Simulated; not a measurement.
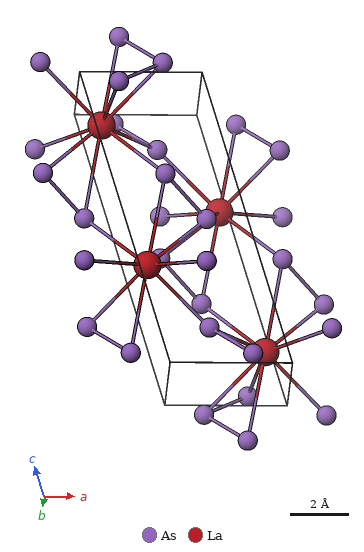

This is a crystal of LaAs2 (built on the LaAs2-type type). Style: ball-and-stick. Shown: the cell of the calculation, from a free direction.

All numbers below come from an electronic-structure code, DFT PBE, scalar-relativistic, plane waves, PAW. Settings: plane-wave cutoff 420 eV; k-point mesh 6 × 4 × 4; occupations gaussian; smearing width 0.05 eV; no spin polarisation.

Change: The cell is strained by +1.3 % roughly along [3 −1 −1], −0.3 % roughly along [3 −1 2], −1.4 % roughly along [1 1 0] (volume −0.4 %) and atoms are displaced by up to 0.13 Å (root mean square over those that move 0.06 Å) relative to the cell: As4 0.13 Å along [−3 1 0], La12 0.06 Å along [1 −2 −3]. No relaxation follows.

The input:
```yaml
crystal:
  lattice:
    - [4.2761906042, -0.044587073, -0.0358542052]
    - [-0.0731431872, 6.9154822654, 0.0070600585]
    - [-3.1725869755, 0.0429885023, 10.3130098566]
  atoms:
    - { symbol: As, position: [0.463416153, 0.353006261, 0.1707119799] }
    - { symbol: As, position: [0.5241910982, 0.8421576157, 0.3264113559] }
    - { symbol: As, position: [0.5386697402, 0.6501253285, 0.8269402539] }
    - { symbol: As, position: [0.4393415294, 0.1589567929, 0.672863123] }
    - { symbol: As, position: [0.2880206394, 0.6176998136, 0.4496125654] }
    - { symbol: As, position: [0.7317109748, 0.1234230693, 0.0530454423] }
    - { symbol: As, position: [0.7221353861, 0.3812791024, 0.5533494068] }
    - { symbol: As, position: [0.2888653057, 0.8789845414, 0.9496431977] }
    - { symbol: La, position: [0.9090925814, 0.6816585701, 0.1408005225] }
    - { symbol: La, position: [0.0961454446, 0.1867971839, 0.361166318] }
    - { symbol: La, position: [0.0869053518, 0.3127191965, 0.8616906769] }
    - { symbol: La, position: [0.9115057955, 0.8131925247, 0.6337651575] }
basis:
  ecutwfc: 420
  ecutrho_ratio: 4
kpoints:
  mp_grid: { grid: [6, 4, 4] }
hamiltonian:
  xc: pbe
scf:
  occupations: { method: gaussian, width: 0.05 }
output:
  forces: true
  stress: true
  eigenvalues: true
```

Launched with:
```bash
dft run input.yaml --threads 4 --pin off --max-ram 8192MiB --backend cpu --events-out ev --progress --plain --runs-dir out
```

> What is the effect?

Energy change: +13.7 meV per atom. The pressure goes from 0.0 to 0.6 GPa. The principal stresses (compression positive) are 2.0 GPa along [1 1 0], 0.9 GPa along [3 −1 2], −1.1 GPa roughly along [3 −2 −1]. The largest force is 0.73 eV/Å, on As2, along [3 2 0]. The forces mostly point back along the displacements (cosine −0.83). Near-neighbour distances before and after: As–La 3.084 → 3.013 to 3.272 Å, As–La 3.239 → 3.138 to 3.228 Å, As–La 3.071 → 2.982 to 3.098 Å, As–La 3.203 → 3.170 to 3.287 Å. The space group (tolerance 0.01 Å) goes from P2_1/c (No. 14) to P1 (No. 1).

The changed structure in the same view:

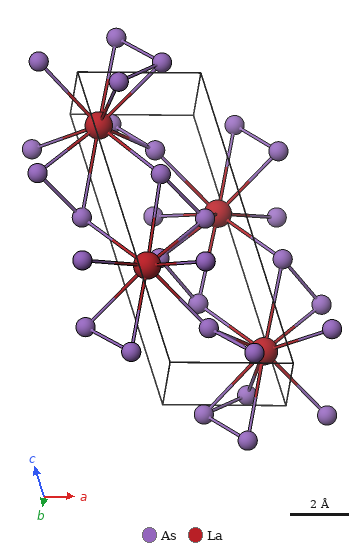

Wall times with 12 atoms in the input: PBE single point, 39 s; PBE cell relaxation, 1.8 min. They ran on 4 threads of Arm Neoverse V2. Each time covers all that its run computed. The hosts were shared, so the times are rough. The program was a development build.
